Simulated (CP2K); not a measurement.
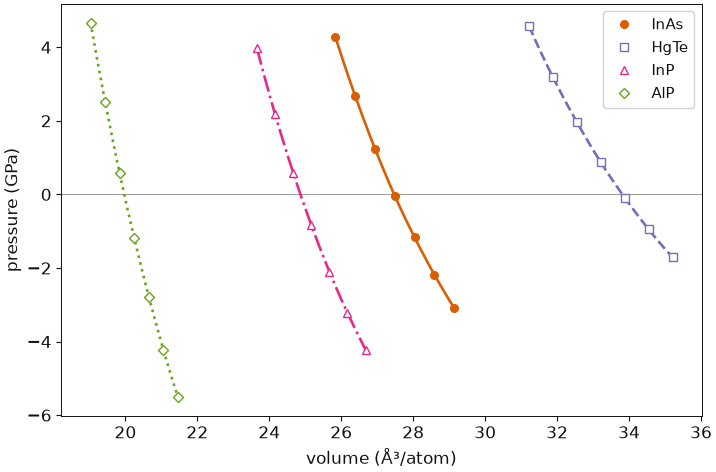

How it was computed, with CP2K 2026.2: DFT in Gaussian orbitals with a plane-wave density, no spin polarisation; energies at scaled volumes of the given cell, shape and fractions fixed, counted from the fit's minimum, third-order Birch-Murnaghan fit. Level: LDA.

- occupations: Fermi–Dirac
- potentials: GTH PADE with UZH TZVP basis
- density cutoff: 6123 eV

**Figure.** Pressure against volume, with one curve for each compound, for AlP, HgTe, InAs and InP (all in space group F-43m (No. 216)).

Settings that differ: InAs: k mesh 8×8×8, smearing width 0.01 eV; HgTe: k mesh 7×7×7, smearing width 0.0259 eV; InP: k mesh 8×8×8, smearing width 0.05 eV; AlP: k mesh 8×8×8, smearing width 0.1 eV.

The fitted equilibrium volumes, smallest first, are AlP 19.967, InP 24.864, InAs 27.472, HgTe 33.813 Å³/atom. The fitted bulk moduli, smallest first, are HgTe 46.8, InAs 60.3, InP 70.9, AlP 88.4 GPa. For InAs, the pressure falls from 4.27 GPa at volume 25.84 Å³/atom to −3.09 GPa at 29.14 Å³/atom, and changes sign near 27.47 Å³/atom. For HgTe, the pressure falls from 4.57 GPa at volume 31.22 Å³/atom to −1.71 GPa at 35.21 Å³/atom, and changes sign near 33.82 Å³/atom. For InP, the pressure falls from 3.97 GPa at volume 23.66 Å³/atom to −4.22 GPa at 26.68 Å³/atom, and changes sign near 24.87 Å³/atom.

Limits of the calculation: spin-orbit coupling left out, heavy elements (HgTe).

Timing: 4 timed runs behind this (LDA equation of state; inputs of 2 atoms) needed 1.7 to 4.2 min of wall time each, on one thread of Arm Neoverse V1 or Arm Neoverse V2. The hosts were shared, so the times are rough.
